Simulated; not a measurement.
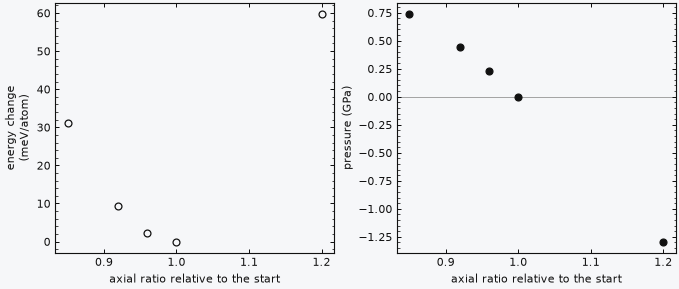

The plot gives the computed energy change and pressure against relative axial ratio for HgTe, space group P3_221 (No. 154).

The given structure:
```
CELL_PARAMETERS angstrom
4.67550 0.00000 0.00000
-2.33775 4.04910 0.00000
0.00000 0.00000 10.38234
ATOMIC_POSITIONS crystal
Hg 0.69077 0.69077 0.00000
Hg 0.30923 0.00000 0.66667
Hg 0.00000 0.30923 0.33333
Te 0.51131 0.51131 0.50000
Te 0.48869 0.00000 0.16667
Te 0.00000 0.48869 0.83333
```

How it was computed, with an electronic-structure code: deformation of a crystal at fixed volume, lengths along the axis scaled against those across it, fractional coordinates fixed, by plane-wave density functional theory with PAW datasets, free energies less that of the undisturbed cell, pressure positive in compression; scalar-relativistic. Level: r2SCAN, no spin polarisation.

wave cutoff 500 eV; k mesh 6×6×4; occupations Gaussian; smearing width 0.05 eV; k shift (0, 0, 0) (mesh steps); start relaxed; path axial; axis direction (0, 0, 1) (Cartesian unit vector).

The point at relative axial ratio 1.10 is left out of the plot. What does the calculation give there?

| axial ratio relative to the start | energy change (meV/atom) | pressure (GPa) |
| --- | --- | --- |
| 1.10 | 14.74 | −0.654 |

Limits of the calculation: the atomic fractions, and in a volume scan the shape, are frozen while scaling, which makes layered, chain and framework solids too stiff.

Run times: 6 of the runs behind this (r2SCAN single point; inputs of 6 atoms) needed 68 to 80 s of wall time each (median 76 s), on one thread of Intel Xeon at 2.5 GHz (Skylake/Cascade Lake). Launch command: `dft run input.yaml --threads 1 --pin off --max-ram 2560MiB --backend cpu --events-out ev --progress --plain --runs-dir out`. The hosts were shared, and the program was a development build.
